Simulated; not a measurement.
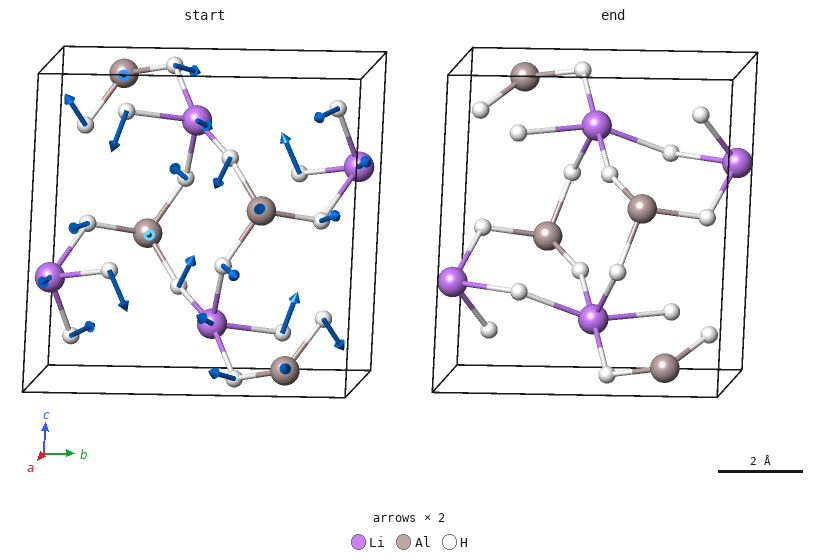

The structure of crystalline LiAlH4 (set up in P2_1/c) before (left) and after (right) a relaxation, at one scale. The blue arrows give the displacements (the part carried along by the change of the cell is left out), 2 times their true length.

Style: ball-and-stick. Shown: the cell of the calculation, from a free direction.

The calculation used DFT PBE+D3(BJ), scalar-relativistic, plane waves, PAW.

Input file:
```yaml
crystal:
  lattice:
    - [4.8254, 0.0, 0.0]
    - [0.0, 7.804, 0.0]
    - [-2.9924083837, 0.0, 7.30786852]
  atoms:
    - { symbol: Li, position: [0.5601, 0.4657, 0.8236] }
    - { symbol: Li, position: [0.4399, 0.9657, 0.6764] }
    - { symbol: Li, position: [0.4399, 0.5343, 0.1764] }
    - { symbol: Li, position: [0.5601, 0.0343, 0.3236] }
    - { symbol: Al, position: [0.1428, 0.2013, 0.9311] }
    - { symbol: Al, position: [0.8572, 0.7013, 0.5689] }
    - { symbol: Al, position: [0.8572, 0.7987, 0.0689] }
    - { symbol: Al, position: [0.1428, 0.2987, 0.4311] }
    - { symbol: H, position: [0.8024, 0.2644, 0.8689] }
    - { symbol: H, position: [0.1976, 0.7644, 0.6311] }
    - { symbol: H, position: [0.1976, 0.7356, 0.1311] }
    - { symbol: H, position: [0.8024, 0.2356, 0.3689] }
    - { symbol: H, position: [0.3526, 0.3726, 0.9769] }
    - { symbol: H, position: [0.6474, 0.8726, 0.5231] }
    - { symbol: H, position: [0.6474, 0.6274, 0.0231] }
    - { symbol: H, position: [0.3526, 0.1274, 0.4769] }
    - { symbol: H, position: [0.2384, 0.084, 0.1141] }
    - { symbol: H, position: [0.7616, 0.584, 0.3859] }
    - { symbol: H, position: [0.7616, 0.916, 0.8859] }
    - { symbol: H, position: [0.2384, 0.416, 0.6141] }
    - { symbol: H, position: [0.1902, 0.0933, 0.771] }
    - { symbol: H, position: [0.8098, 0.5933, 0.729] }
    - { symbol: H, position: [0.8098, 0.9067, 0.229] }
    - { symbol: H, position: [0.1902, 0.4067, 0.271] }
basis:
  ecutwfc: 420
kpoints:
  mp_grid: { grid: [6, 4, 4] }
hamiltonian:
  xc: pbe
  dispersion: d3bj
scf:
  occupations: { method: gaussian, width: 0.02 }
output:
  forces: true
  stress: true
  eigenvalues: true
  write_density: true
  write_potential: true
  elf: true
  volumetric_format: npy
relax:
  adjacent_minimum: "off"
  f_tol: 0.005
  max_steps: 80
  cell: { stress_tol: 0.05 }
```

Run as
```bash
dft run input.yaml --threads 4 --pin off --max-ram 10240MiB --backend cpu --events-out ev --progress --plain --runs-dir out
```

Question: Summarise the run.

Answer: After 20 accepted moves (26 points after the start) the energy has fallen by 9.8 meV per atom. Largest force component: 0.26 eV/Å at the start, 0.00089 eV/Å at the end. The pressure goes from −0.58 to 0.00 GPa. The line search rejected the trial steps at points 10, 14, 22 of the run, counted from 0. At 3 points the geometry stayed and the basis and grid were re-selected for the new cell (energy shift of 0.7 meV per atom at most each time). The largest moves relative to the cell, 0.57 Å, are those of H9, H10, H11 and H12. H12 goes along [−2 1 −2]. Largest moves by element: H 0.57 Å, Li 0.31 Å, Al 0.20 Å. Cell: a 4.825 → 4.669 Å (−3.2 %), b 7.804 → 6.891 Å (−11.7 %), c 7.897 → 7.857 Å (−0.5 %). Volume −15.0 %. Some distances before and after: Li1–H10 2.965 → 2.009 Å, Li1–H9 1.909 → 2.071 Å, Li1–H22 1.919 → 1.801 Å, Li1–H20 1.831 → 1.883 Å. Bond angles that change, for instance: H13–Li3–H18 136.2° → 153.8°, Li4–H17–Al5 141.4° → 127.9°, H15–Li3–H24 165.1° → 178.2°. The space group stays P2_1/c (No. 14). The run took 76 s on 4 threads of AMD EPYC 9R45 96-Core Processor (Zen 5), with other jobs on the host, peak memory 0.95 GiB.
